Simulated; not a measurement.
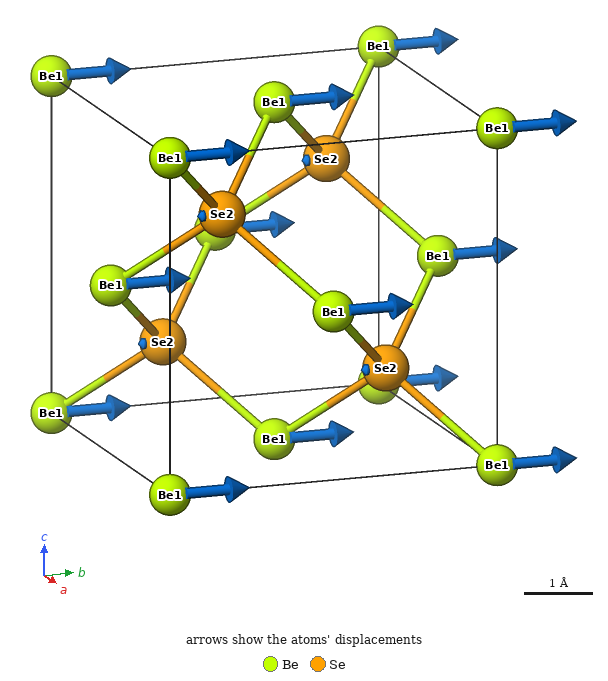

One vibrational mode of solid BeSe at the zone centre. The blue arrows give the relative displacements of the atoms. A ball-and-stick model of the conventional cell (4 times the calculation's cell), seen slightly off an axis. Lengths and directions refer to the drawn axes.

The calculation used DFT PBE, scalar-relativistic, plane waves, PAW.

The input:
```yaml
crystal:
  lattice:
    - [0.0, 2.5888941095, 2.5888941095]
    - [2.5888941095, 0.0, 2.5888941095]
    - [2.5888941095, 2.5888941095, 0.0]
  atoms:
    - { symbol: Be, position: [0.0, 0.0, 0.0] }
    - { symbol: Se, position: [0.75, 0.75, 0.75] }
basis:
  ecutwfc: 420
kpoints:
  mp_grid: { grid: [8, 8, 8] }
hamiltonian:
  xc: pbe
scf:
  occupations: { method: fixed }
output:
  eigenvalues: true
phonons:
  method: dfpt
  dielectric: true
  rigid_motions: translations
  eigenvectors: true
  qmesh: [4, 4, 4]
  temperatures: { t_max: 1000, t_step: 100 }
  qpath:
    path:
      - [[0.0, 0.0, 0.0], [-0.5, -0.5, 0.0], [-0.375, -0.375, 0.25]]
      - [[-0.375, 0.0, 0.375], [0.0, 0.0, 0.0], [0.0, 0.0, 0.5], [-0.5, -0.25, 0.25], [-0.5, -0.5, 0.0]]
    npoints: 8
```

Launched with:
```bash
dft run input.yaml --threads 1 --pin off --max-ram 2560MiB --backend cpu --events-out ev --progress --plain --runs-dir out
```

Frequencies are those without the non-analytic (LO–TO) term.

What mode is this, and where does it lie in the spectrum?

Answer. This is the T₂ mode (triply degenerate; one member of the set is drawn) at 14.7 THz, the only optical level, infrared- and Raman-active by symmetry. The Be sublattice moves against the Se sublattice, along b; the kinetic energy is shared as Be 90 %, Se 10 %. Its infrared intensity is 21 (D/Å)²/amu for the set. The value is the transverse one; the longitudinal partner lies at 560 cm⁻¹.

Time and hardware: the PBE phonon run behind this took 4.9 min (wall time) on one thread of Intel Xeon Platinum 8259CL (Skylake/Cascade Lake), with a peak memory of 0.9 GiB. The host was shared, so the time is rough. The program was a development build.
